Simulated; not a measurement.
**Al3InP4: geometry relaxation (part 1 of 2)**

System: Al3InP4 (P-43m, 8 atoms in the cell).
Method: DFT PBEsol, scalar-relativistic, plane waves, PAW, no spin polarisation.

The structure was made by swapping elements on the sites of another compound; it need not be a known phase. It belongs to a series of runs on one base structure; here: Ga -> In, N -> P on all its sites, cell and atoms relaxed. Figures and captions count atoms from 1; the log counts them from 0 in places.

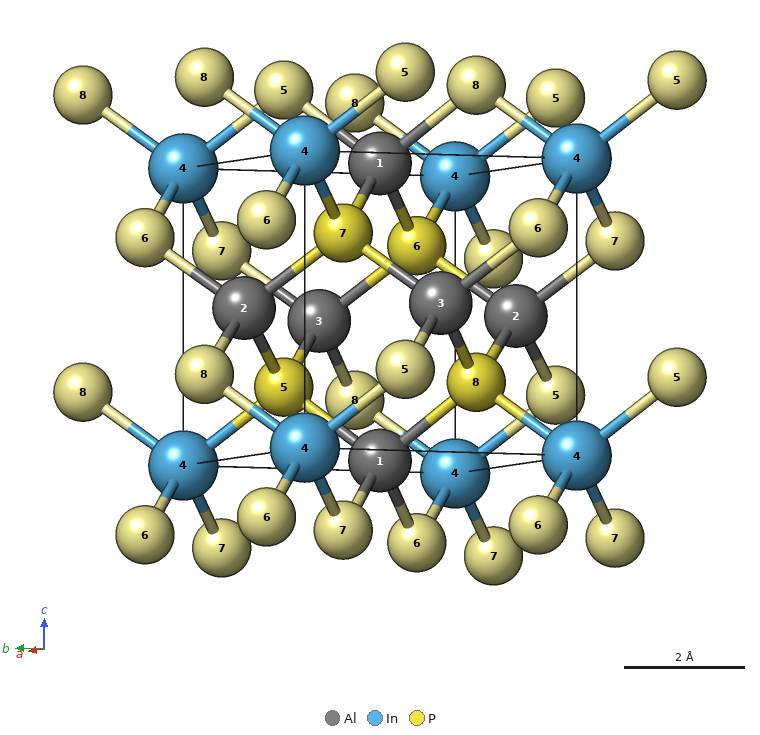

*The structure as given in the input (ball-and-stick view of the cell of the calculation, seen at an oblique angle; neighbours outside the cell are drawn fainter; atoms are numbered from 1 in the order of the input).*

Near neighbours in the crystal (not all of them lie inside the picture): Al has 4 P at 2.15 Å; In has 4 P at 2.21 Å; P has 3 Al at 2.15 Å and 1 In at 2.21 Å.

Input
```yaml
crystal:
  lattice:
    - [4.9942174533, 0.0, 0.0]
    - [0.0, 4.9942174533, 0.0]
    - [0.0, 0.0, 4.9942174533]
  atoms:
    - { symbol: Al, position: [0.5, 0.5, 0.0] }
    - { symbol: Al, position: [0.5, 0.0, 0.5] }
    - { symbol: Al, position: [0.0, 0.5, 0.5] }
    - { symbol: In, position: [0.0, 0.0, 0.0] }
    - { symbol: P, position: [0.7447077174, 0.7447077174, 0.2552922826] }
    - { symbol: P, position: [0.7447077174, 0.2552922826, 0.7447077174] }
    - { symbol: P, position: [0.2552922826, 0.7447077174, 0.7447077174] }
    - { symbol: P, position: [0.2552922826, 0.2552922826, 0.2552922826] }
basis:
  ecutwfc: 420
kpoints:
  mp_grid: { grid: [4, 4, 4] }
hamiltonian:
  xc: pbesol
scf:
  occupations: { method: gaussian, width: 0.1 }
output:
  forces: true
  stress: true
  eigenvalues: true
relax:
  adjacent_minimum: "off"
  f_tol: 0.05
  max_steps: 60
  cell: { stress_tol: 0.5 }
```

Hardware: 2 threads of Intel Xeon (Sapphire Rapids), 32 GiB of memory available, shared host.

Launched with:
```bash
dft run input.yaml --threads 2 --pin off --max-ram 5120MiB --backend cpu --events-out ev --progress --plain --runs-dir out
```

Log
```
Engine: dft, x86_64-unknown-linux-gnu
Pseudopotentials: kind: paw
Pseudopotential: Al, paw, valence charge 3, recommended cutoff 420 eV (normal), Al.paw
Pseudopotential: In, paw, valence charge 13, recommended cutoff 420 eV (normal), In.paw
Pseudopotential: P, paw, valence charge 5, recommended cutoff 420 eV (normal), P.paw
Functional definition: PBEsol
  exchange = pbesol_x
  correlation = pbesol_c
Crystal: 8 atoms, lattice volume = 124.567 Å³
Basis set: ecut = 420 eV, 2469 PW (Γ), exchange–correlation on 72×72×72 points (8 copies of the dense FFT grid, shifted against one another)
Bands: 29, of which v1, the nominal top of the filled ones, is band 21 counted from 1 (20 counted from 0)
Symmetry: 24 space group operations
Space group: P-43m (ITA 215), of the structure as read, at distance tolerance 5.0e-5 Å
k-points: 10 of 64 (time reversal used)
Non-local potential: Al, projectors of the file, l = 0: 2, l = 1: 2, l = 2: 1
Non-local potential: In, projectors of the file, l = 0: 2, l = 1: 2, l = 2: 2, l = 3: 2
Non-local potential: P, projectors of the file, l = 0: 2, l = 1: 2, l = 2: 2
PAW form: soft (Blöchl's): semilocal exchange-correlation on the pseudo side does not see the compensation charge
PAW frozen core: Al, regenerated for the run's functional, and the local potential with it (the file was generated under x = pbe(κ = 0.804, μ = 0.2195149727645171), c = pbe(β = 0.06672455060314922))
PAW frozen core: In, regenerated for the run's functional, and the local potential with it (the file was generated under x = pbe(κ = 0.804, μ = 0.2195149727645171), c = pbe(β = 0.06672455060314922))
PAW frozen core: P, regenerated for the run's functional, and the local potential with it (the file was generated under x = pbe(κ = 0.804, μ = 0.2195149727645171), c = pbe(β = 0.06672455060314922))
PAW one-centre angular grid: Al, 110 points (default); XC on 64 Gauss nodes
PAW one-centre angular grid: In, 590 points (default); XC on 64 Gauss nodes
PAW one-centre angular grid: P, 110 points (default); XC on 64 Gauss nodes
Initial density: superposition of atomic densities (neutral atoms: chi_scale 0, normalization atom), corrected by the library's trained network
Initial wavefunctions: pseudopotential atomic-orbital guess
Functional: x = pbesol(κ = 0.804, μ = 0.12345679012345678), c = pbesol(β = 0.046)
SCF iter   1: F=—  HF=-10056.883153 eV  |F-HF|=—  |Δ(HF+E_count)|=         —  Δρ=4.77e-3  dr2=2.70e-2  ethr=1.77e-3  ⟨swp⟩=10.0  Hψ=1870  notcnv=0
preconditioner: auto → Resta (q_TF=auto, 2.276 Å⁻¹)  ε∞=4.3  [insulator: Δε(μ)=1.129 eV  Ē_g=11.789 eV  σ=0.100 eV  W_gap=1.00  n_scr=26 (ndim 8)  ℏωp=21.6 eV  f_vac=0.000  D(μ)=0.00/eV (n_scr^D=0)  ε∞_Penn≈4.3]
SCF iter   2: F=—  HF=-10056.876702 eV  |F-HF|=—  |Δ(HF+E_count)|=   6.45e-3  Δρ=2.16e-3  dr2=6.47e-3  ethr=6.43e-5  ⟨swp⟩=2.5  Hψ=579  notcnv=0  defer=4
SCF iter   3: F=—  HF=-10056.874851 eV  |F-HF|=—  |Δ(HF+E_count)|=   1.85e-3  Δρ=3.48e-4  dr2=1.94e-4  ethr=1.54e-5  ⟨swp⟩=2.5  Hψ=459  notcnv=0  defer=4
SCF iter   4: F=—  HF=-10056.874845 eV  |F-HF|=—  |Δ(HF+E_count)|=   6.01e-6  Δρ=1.07e-4  dr2=1.50e-5  ethr=4.61e-7  ⟨swp⟩=2.5  Hψ=456  notcnv=0  defer=4
SCF iter   5: F=—  HF=-10056.874889 eV  |F-HF|=—  |Δ(HF+E_count)|=   4.41e-5  Δρ=2.84e-5  dr2=8.83e-7  ethr=3.56e-8  ⟨swp⟩=2.3  Hψ=432  notcnv=0  defer=4
SCF iter   6: F=-10056.874889 eV  HF=-10056.874889 eV  |F-HF|=2.02e-8  |Δ(HF+E_count)|=   3.91e-7  Δρ=4.70e-6  dr2=4.39e-8  ethr=2.38e-10  ⟨swp⟩=11.3  Hψ=1614  notcnv=0
SCF 1 converged in 6 iterations: F = -10056.874889 eV  dr2 = 4.39e-8
  greatest PAW one-centre occupation: 0.980 electrons in one spin orbital (limit 2), on the In atom at site 3 (counted from 0), in its partial waves of l = 2
relax step   1: F+E_penalty+E_count = -10056.87488920 eV  Δ(F+E_penalty+E_count) = +0.000e0 eV  max|allowed force component| = 1.107e0 eV/Å  Δτ_max = 0.0000 Å  P = +52.748 GPa  Ω = 124.567 Å³  (6 SCF iters, dr2 threshold 1.00e-7 eV, accepted)
Crystal: 8 atoms, lattice volume = 143.686 Å³
Basis set: ecut = 420 eV, 2801 PW (Γ), exchange–correlation on 72×72×72 points (8 copies of the dense FFT grid, shifted against one another)
Initial density: handed on by an earlier stage of this run
Initial wavefunctions: those handed on with the density
iter 1 solved again at ethr=7.43e-4 eV; its pass at ethr=3.10e-3 eV (dr2=3.12e-1 eV) is discarded
SCF iter   1: F=—  HF=-10061.411971 eV  |F-HF|=—  |Δ(HF+E_count)|=         —  Δρ=1.12e-2  dr2=3.12e-1  ethr=7.43e-4  ⟨swp⟩=1.3  Hψ=2043  notcnv=0
preconditioner: auto → Resta (q_TF=auto, 2.223 Å⁻¹)  ε∞=4.2  [insulator: Δε(μ)=1.323 eV  Ē_g=11.271 eV  σ=0.100 eV  W_gap=1.00  n_scr=26 (ndim 8)  ℏωp=20.1 eV  f_vac=0.000  D(μ)=0.00/eV (n_scr^D=0)  ε∞_Penn≈4.2]
SCF iter   2: F=—  HF=-10061.320177 eV  |F-HF|=—  |Δ(HF+E_count)|=   9.18e-2  Δρ=5.33e-3  dr2=6.25e-2  ethr=7.43e-4  ⟨swp⟩=3.1  Hψ=525  notcnv=0
SCF iter   3: F=—  HF=-10061.304357 eV  |F-HF|=—  |Δ(HF+E_count)|=   1.58e-2  Δρ=1.25e-3  dr2=2.92e-3  ethr=1.49e-4  ⟨swp⟩=2.2  Hψ=438  notcnv=0
SCF iter   4: F=—  HF=-10061.305099 eV  |F-HF|=—  |Δ(HF+E_count)|=   7.42e-4  Δρ=3.52e-4  dr2=2.18e-4  ethr=6.94e-6  ⟨swp⟩=2.2  Hψ=473  notcnv=0
SCF iter   5: F=—  HF=-10061.305124 eV  |F-HF|=—  |Δ(HF+E_count)|=   2.48e-5  Δρ=7.33e-5  dr2=6.95e-6  ethr=5.18e-7  ⟨swp⟩=2.5  Hψ=515  notcnv=0
SCF iter   6: F=-10061.305128 eV  HF=-10061.305128 eV  |F-HF|=2.38e-8  |Δ(HF+E_count)|=   4.46e-6  Δρ=1.15e-5  dr2=1.30e-7  ethr=1.90e-9  ⟨swp⟩=10.4  Hψ=1581  notcnv=0
SCF 2 converged in 6 iterations: F = -10061.305128 eV  dr2 = 1.30e-7
relax step   2: F+E_penalty+E_count = -10061.30512831 eV  Δ(F+E_penalty+E_count) = -4.430e0 eV  max|allowed force component| = 1.298e-1 eV/Å  Δτ_max = 0.0470 Å  P = +21.698 GPa  Ω = 143.686 Å³  energy of the carried Pulay correction = -6.724e-3 eV  (6 SCF iters, dr2 threshold 8.00e-7 eV, accepted)
Crystal: 8 atoms, lattice volume = 161.258 Å³
Basis set: ecut = 420 eV, 3119 PW (Γ), exchange–correlation on 72×72×72 points (8 copies of the dense FFT grid, shifted against one another)
iter 1 solved again at ethr=4.04e-4 eV; its pass at ethr=3.10e-3 eV (dr2=1.70e-1 eV) is discarded
SCF iter   1: F=—  HF=-10062.796770 eV  |F-HF|=—  |Δ(HF+E_count)|=         —  Δρ=7.31e-3  dr2=1.71e-1  ethr=4.04e-4  ⟨swp⟩=1.5  Hψ=2003  notcnv=0
preconditioner: auto → Resta (q_TF=auto, 2.180 Å⁻¹)  ε∞=4.1  [insulator: Δε(μ)=1.467 eV  Ē_g=10.792 eV  σ=0.100 eV  W_gap=1.00  n_scr=26 (ndim 8)  ℏωp=19.0 eV  f_vac=0.000  D(μ)=0.00/eV (n_scr^D=0)  ε∞_Penn≈4.1]
SCF iter   2: F=—  HF=-10062.748879 eV  |F-HF|=—  |Δ(HF+E_count)|=   4.79e-2  Δρ=3.53e-3  dr2=3.40e-2  ethr=4.04e-4  ⟨swp⟩=2.8  Hψ=455  notcnv=0
SCF iter   3: F=—  HF=-10062.740828 eV  |F-HF|=—  |Δ(HF+E_count)|=   8.05e-3  Δρ=8.82e-4  dr2=1.79e-3  ethr=8.10e-5  ⟨swp⟩=2.6  Hψ=443  notcnv=0
SCF iter   4: F=—  HF=-10062.741293 eV  |F-HF|=—  |Δ(HF+E_count)|=   4.66e-4  Δρ=2.57e-4  dr2=1.41e-4  ethr=4.27e-6  ⟨swp⟩=2.4  Hψ=495  notcnv=0
SCF iter   5: F=—  HF=-10062.741155 eV  |F-HF|=—  |Δ(HF+E_count)|=   1.39e-4  Δρ=6.86e-5  dr2=6.53e-6  ethr=3.36e-7  ⟨swp⟩=2.1  Hψ=486  notcnv=0
SCF iter   6: F=-10062.741161 eV  HF=-10062.741161 eV  |F-HF|=9.80e-8  |Δ(HF+E_count)|=   6.49e-6  Δρ=9.77e-6  dr2=9.74e-8  ethr=1.90e-9  ⟨swp⟩=9.8  Hψ=1559  notcnv=0
SCF 3 converged in 6 iterations: F = -10062.741161 eV  dr2 = 9.74e-8
relax step   3: F+E_penalty+E_count = -10062.74116112 eV  Δ(F+E_penalty+E_count) = -1.436e0 eV  max|allowed force component| = 5.494e-2 eV/Å  Δτ_max = 0.0018 Å  P = +5.974 GPa  Ω = 161.258 Å³  energy of the carried Pulay correction = -1.212e-2 eV  (6 SCF iters, dr2 threshold 8.00e-7 eV, accepted)
Crystal: 8 atoms, lattice volume = 169.090 Å³
Basis set: ecut = 420 eV, 3287 PW (Γ), exchange–correlation on 72×72×72 points (8 copies of the dense FFT grid, shifted against one another)
iter 1 solved again at ethr=5.57e-5 eV; its pass at ethr=3.10e-3 eV (dr2=2.34e-2 eV) is discarded
SCF iter   1: F=—  HF=-10062.917484 eV  |F-HF|=—  |Δ(HF+E_count)|=         —  Δρ=2.68e-3  dr2=2.32e-2  ethr=5.57e-5  ⟨swp⟩=2.0  Hψ=1786  notcnv=0
preconditioner: auto → Resta (q_TF=auto, 2.163 Å⁻¹)  ε∞=4.1  [insulator: Δε(μ)=1.581 eV  Ē_g=10.582 eV  σ=0.100 eV  W_gap=1.00  n_scr=26 (ndim 8)  ℏωp=18.5 eV  f_vac=0.000  D(μ)=0.00/eV (n_scr^D=0)  ε∞_Penn≈4.1]
SCF iter   2: F=—  HF=-10062.910983 eV  |F-HF|=—  |Δ(HF+E_count)|=   6.50e-3  Δρ=1.32e-3  dr2=4.96e-3  ethr=5.52e-5  ⟨swp⟩=2.4  Hψ=440  notcnv=0
SCF iter   3: F=—  HF=-10062.909826 eV  |F-HF|=—  |Δ(HF+E_count)|=   1.16e-3  Δρ=2.96e-4  dr2=2.34e-4  ethr=1.18e-5  ⟨swp⟩=2.6  Hψ=449  notcnv=0
SCF iter   4: F=—  HF=-10062.909703 eV  |F-HF|=—  |Δ(HF+E_count)|=   1.23e-4  Δρ=7.08e-5  dr2=1.11e-5  ethr=5.57e-7  ⟨swp⟩=2.3  Hψ=449  notcnv=0
SCF iter   5: F=—  HF=-10062.909712 eV  |F-HF|=—  |Δ(HF+E_count)|=   9.28e-6  Δρ=2.57e-5  dr2=8.21e-7  ethr=2.65e-8  ⟨swp⟩=2.0  Hψ=499  notcnv=0
SCF iter   6: F=-10062.909712 eV  HF=-10062.909712 eV  |F-HF|=1.54e-8  |Δ(HF+E_count)|=   2.01e-8  Δρ=3.78e-6  dr2=1.75e-8  ethr=1.90e-9  ⟨swp⟩=8.7  Hψ=1500  notcnv=0
SCF 4 converged in 6 iterations: F = -10062.909712 eV  dr2 = 1.75e-8
  greatest PAW one-centre occupation: 0.981 electrons in one spin orbital (limit 2), on the In atom at site 3 (counted from 0), in its partial waves of l = 2
relax step   4: F+E_penalty+E_count = -10062.90971232 eV  Δ(F+E_penalty+E_count) = -1.686e-1 eV  max|allowed force component| = 1.718e-2 eV/Å  Δτ_max = 0.0011 Å  P = +1.179 GPa  Ω = 169.090 Å³  energy of the carried Pulay correction = -1.432e-2 eV  (6 SCF iters, dr2 threshold 8.00e-7 eV, accepted)
Crystal: 8 atoms, lattice volume = 171.128 Å³
Basis set: ecut = 420 eV, 3407 PW (Γ), exchange–correlation on 72×72×72 points (8 copies of the dense FFT grid, shifted against one another)
iter 1 solved again at ethr=3.33e-6 eV; its pass at ethr=3.10e-3 eV (dr2=1.40e-3 eV) is discarded
SCF iter   1: F=—  HF=-10062.917900 eV  |F-HF|=—  |Δ(HF+E_count)|=         —  Δρ=6.52e-4  dr2=1.35e-3  ethr=3.33e-6  ⟨swp⟩=3.0  Hψ=1626  notcnv=0
preconditioner: auto → Resta (q_TF=auto, 2.159 Å⁻¹)  ε∞=4.1  [insulator: Δε(μ)=1.622 eV  Ē_g=10.529 eV  σ=0.100 eV  W_gap=1.00  n_scr=26 (ndim 8)  ℏωp=18.4 eV  f_vac=0.000  D(μ)=0.00/eV (n_scr^D=0)  ε∞_Penn≈4.1]
SCF iter   2: F=—  HF=-10062.917520 eV  |F-HF|=—  |Δ(HF+E_count)|=   3.80e-4  Δρ=3.21e-4  dr2=2.92e-4  ethr=3.21e-6  ⟨swp⟩=2.4  Hψ=443  notcnv=0
SCF iter   3: F=—  HF=-10062.917259 eV  |F-HF|=—  |Δ(HF+E_count)|=   2.61e-4  Δρ=7.22e-5  dr2=1.42e-5  ethr=6.96e-7  ⟨swp⟩=2.7  Hψ=466  notcnv=0
SCF iter   4: F=-10062.917263 eV  HF=-10062.917263 eV  |F-HF|=3.70e-7  |Δ(HF+E_count)|=   3.96e-6  Δρ=1.87e-5  dr2=7.77e-7  ethr=1.90e-9  ⟨swp⟩=7.6  Hψ=1690  notcnv=0
SCF 5 converged in 4 iterations: F = -10062.917263 eV  dr2 = 7.77e-7
relax step   5: F+E_penalty+E_count = -10062.91726330 eV  Δ(F+E_penalty+E_count) = -7.551e-3 eV  max|allowed force component| = 3.262e-3 eV/Å  Δτ_max = 0.0009 Å  P = +0.094 GPa  Ω = 171.128 Å³  energy of the carried Pulay correction = -1.487e-2 eV  (4 SCF iters, dr2 threshold 8.00e-7 eV, accepted)
Basis set: ecut = 420 eV, 3407 PW (Γ), exchange–correlation on 80×80×80 points (8 copies of the dense FFT grid, shifted against one another)
Initial wavefunctions: pseudopotential atomic-orbital guess (no wavefunctions were taken with the density)
iter 1 solved again at ethr=6.55e-7 eV; its pass at ethr=3.10e-3 eV (dr2=2.75e-4 eV) is discarded
SCF iter   1: F=—  HF=-10062.995180 eV  |F-HF|=—  |Δ(HF+E_count)|=         —  Δρ=5.82e-4  dr2=7.30e-5  ethr=6.55e-7  ⟨swp⟩=3.2  Hψ=2458  notcnv=0
preconditioner: auto → Resta (q_TF=auto, 2.159 Å⁻¹)  ε∞=4.1  [insulator: Δε(μ)=1.628 eV  Ē_g=10.527 eV  σ=0.100 eV  W_gap=1.00  n_scr=26 (ndim 8)  ℏωp=18.4 eV  f_vac=0.000  D(μ)=0.00/eV (n_scr^D=0)  ε∞_Penn≈4.1]
SCF iter   2: F=—  HF=-10062.995498 eV  |F-HF|=—  |Δ(HF+E_count)|=   3.18e-4  Δρ=3.05e-4  dr2=1.97e-5  ethr=1.74e-7  ⟨swp⟩=2.0  Hψ=500  notcnv=0
SCF iter   3: F=—  HF=-10062.995592 eV  |F-HF|=—  |Δ(HF+E_count)|=   9.43e-5  Δρ=1.65e-5  dr2=2.07e-7  ethr=4.70e-8  ⟨swp⟩=2.0  Hψ=465  notcnv=0
SCF iter   4: F=—  HF=-10062.995590 eV  |F-HF|=—  |Δ(HF+E_count)|=   2.41e-6  Δρ=3.13e-6  dr2=1.27e-8  ethr=4.93e-10  ⟨swp⟩=2.0  Hψ=521  notcnv=0
SCF iter   5: F=-10062.995590 eV  HF=-10062.995590 eV  |F-HF|=1.69e-10  |Δ(HF+E_count)|=   2.34e-9  Δρ=6.71e-7  dr2=1.05e-9  ethr=1.90e-11  ⟨swp⟩=8.2  Hψ=1287  notcnv=0
SCF 6 converged in 5 iterations: F = -10062.995590 eV  dr2 = 1.05e-9
relax step   6: F+E_penalty+E_count = -10062.99558969 eV  Δ(F+E_penalty+E_count) = -7.833e-2 eV  max|allowed force component| = 4.017e-3 eV/Å  Δτ_max = 0.0000 Å  P = +0.649 GPa  Ω = 171.128 Å³  stress off target by 6.49e-1 GPa  SCF on the basis re-selected at this cell (its energy is not comparable with the rows above)  (5 SCF iters)
basis re-selected at this cell: Δ(F+E_penalty+E_count) = -7.833e-2 eV, ΔP = +0.555 GPa vs the last step (what re-selecting the basis moved, of the pressure what is left beyond the Pulay correction that the steps carried, after the strain that the cell walked since its last selection, with what the two solves' SCF thresholds leave and, on support functions, any second-order correction that the steps lacked; it is no measure of the basis error at this ecutwfc). The dense FFT grid was sized anew with the basis: this SCF ran on 40×40×40 points, the steps before it on 36×36×36, so part of this shift can come from that change (see relax.cell in the input reference). This SCF's stress stands 6.49e-1 GPa from its target on what of the cell is left free (relax.cell.stress_tol is 5.00e-1 GPa) and its largest allowed force component is 4.02e-3 eV/Å (relax.f_tol is 5.00e-2 eV/Å): not within both, so this SCF does not close the relaxation
Crystal: 8 atoms, lattice volume = 172.398 Å³
iter 1 solved again at ethr=1.24e-6 eV; its pass at ethr=3.10e-3 eV (dr2=5.19e-4 eV) is discarded
SCF iter   1: F=—  HF=-10062.998083 eV  |F-HF|=—  |Δ(HF+E_count)|=         —  Δρ=3.98e-4  dr2=5.15e-4  ethr=1.24e-6  ⟨swp⟩=3.2  Hψ=1620  notcnv=0
preconditioner: auto → Resta (q_TF=auto, 2.156 Å⁻¹)  ε∞=4.0  [insulator: Δε(μ)=1.632 eV  Ē_g=10.499 eV  σ=0.100 eV  W_gap=1.00  n_scr=26 (ndim 8)  ℏωp=18.3 eV  f_vac=0.000  D(μ)=0.00/eV (n_scr^D=0)  ε∞_Penn≈4.0]
SCF iter   2: F=—  HF=-10062.998019 eV  |F-HF|=—  |Δ(HF+E_count)|=   6.36e-5  Δρ=1.95e-4  dr2=1.09e-4  ethr=1.23e-6  ⟨swp⟩=2.7  Hψ=448  notcnv=0
SCF iter   3: F=—  HF=-10062.997992 eV  |F-HF|=—  |Δ(HF+E_count)|=   2.70e-5  Δρ=4.56e-5  dr2=5.69e-6  ethr=2.59e-7  ⟨swp⟩=2.7  Hψ=464  notcnv=0
SCF iter   4: F=-10062.997993 eV  HF=-10062.997993 eV  |F-HF|=1.63e-7  |Δ(HF+E_count)|=   1.31e-6  Δρ=1.16e-5  dr2=3.30e-7  ethr=1.90e-9  ⟨swp⟩=9.1  Hψ=1487  notcnv=0
SCF 7 converged in 4 iterations: F = -10062.997993 eV  dr2 = 3.30e-7
relax step   7: F+E_penalty+E_count = -10062.99799350 eV  Δ(F+E_penalty+E_count) = -2.404e-3 eV  max|allowed force component| = 1.185e-3 eV/Å  Δτ_max = 0.0001 Å  P = +0.033 GPa  Ω = 172.398 Å³  energy of the carried Pulay correction = -2.824e-4 eV  (4 SCF iters, dr2 threshold 8.00e-7 eV, accepted)
iter 1 solved again at ethr=4.52e-7 eV; its pass at ethr=3.10e-3 eV (dr2=1.90e-4 eV) is discarded
SCF iter   1: F=—  HF=-10062.998167 eV  |F-HF|=—  |Δ(HF+E_count)|=         —  Δρ=1.45e-5  dr2=3.56e-7  ethr=4.52e-7  ⟨swp⟩=4.0  Hψ=2596  notcnv=0
preconditioner: auto → Resta (q_TF=auto, 2.156 Å⁻¹)  ε∞=4.0  [insulator: Δε(μ)=1.637 eV  Ē_g=10.498 eV  σ=0.100 eV  W_gap=1.00  n_scr=26 (ndim 8)  ℏωp=18.3 eV  f_vac=0.000  D(μ)=0.00/eV (n_scr^D=0)  ε∞_Penn≈4.0]
SCF iter   2: F=—  HF=-10062.998251 eV  |F-HF|=—  |Δ(HF+E_count)|=   8.39e-5  Δρ=8.10e-6  dr2=1.31e-7  ethr=8.49e-10  ⟨swp⟩=2.9  Hψ=548  notcnv=0
SCF iter   3: F=—  HF=-10062.998251 eV  |F-HF|=—  |Δ(HF+E_count)|=   1.30e-7  Δρ=2.52e-6  dr2=1.62e-8  ethr=3.11e-10  ⟨swp⟩=2.5  Hψ=450  notcnv=0
SCF iter   4: F=-10062.998251 eV  HF=-10062.998251 eV  |F-HF|=1.60e-10  |Δ(HF+E_count)|=   1.15e-8  Δρ=4.61e-7  dr2=2.68e-10  ethr=1.90e-11  ⟨swp⟩=8.1  Hψ=1329  notcnv=0
SCF 8 converged in 4 iterations: F = -10062.998251 eV  dr2 = 2.68e-10
relax step   8: F+E_penalty+E_count = -10062.99825100 eV  Δ(F+E_penalty+E_count) = -2.575e-4 eV  max|allowed force component| = 1.184e-3 eV/Å  Δτ_max = 0.0000 Å  P = +0.033 GPa  Ω = 172.398 Å³  stress off target by 3.30e-2 GPa  SCF on the basis re-selected at this cell (its energy is not comparable with the rows above)  (4 SCF iters)
```

Run time: the PBEsol cell relaxation behind this (8 atoms in its input) needed 12 s on 2 threads of Intel Xeon Platinum 8488C (Sapphire Rapids). The machine was shared with other jobs. The program was a development build.
